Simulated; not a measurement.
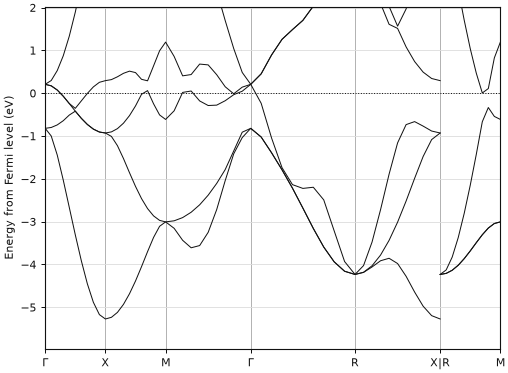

Band structure. Energies are counted from the Fermi level.

Q: Which of these calculations gave it?
A. SnSe, space group Pnma (No. 62), 8 atoms in the cell (a = 11.42 Å, b = 4.19 Å, c = 4.46 Å, α = 90.00°, β = 90.00°, γ = 90.00°); LDA
B. WO3, space group Pm-3m, 4 atoms in the cell, relaxed with r2SCAN (cubic a = 3.796 Å); PBE
C. CsCl-type YP, space group Pm-3m, 2 atoms in the cell, relaxed with r2SCAN (cubic a = 3.476 Å); PBE
D. Ga2AsP, space group R3m, 4 atoms in the primitive cell (a = 3.930 Å, c = 19.252 Å (hexagonal axes)); r2SCAN

A: C. A metal: bands cross the Fermi level along this path. A simple cubic lattice: the path Γ–X–M–Γ–R–X|R–M runs through the special points of its Brillouin zone.

Level of theory: PBE, built-in PAW set, no spin polarisation, no spin-orbit coupling, 8×8×8 k mesh, 420 eV cutoff, Fermi-Dirac smearing of 0.02 eV.

The usual form of YP is rocksalt. Bands are joined in order of energy, so crossings between the computed points show as kinks or gaps.

Time and hardware: 4 timed runs behind this (inputs of 2 to 8 atoms) needed 1.6 to 37 s of wall time each, on 1 to 4 threads of various Arm Neoverse and Intel Xeon processors (where recorded). Some hosts were shared, so the times are rough. The program was a development build.
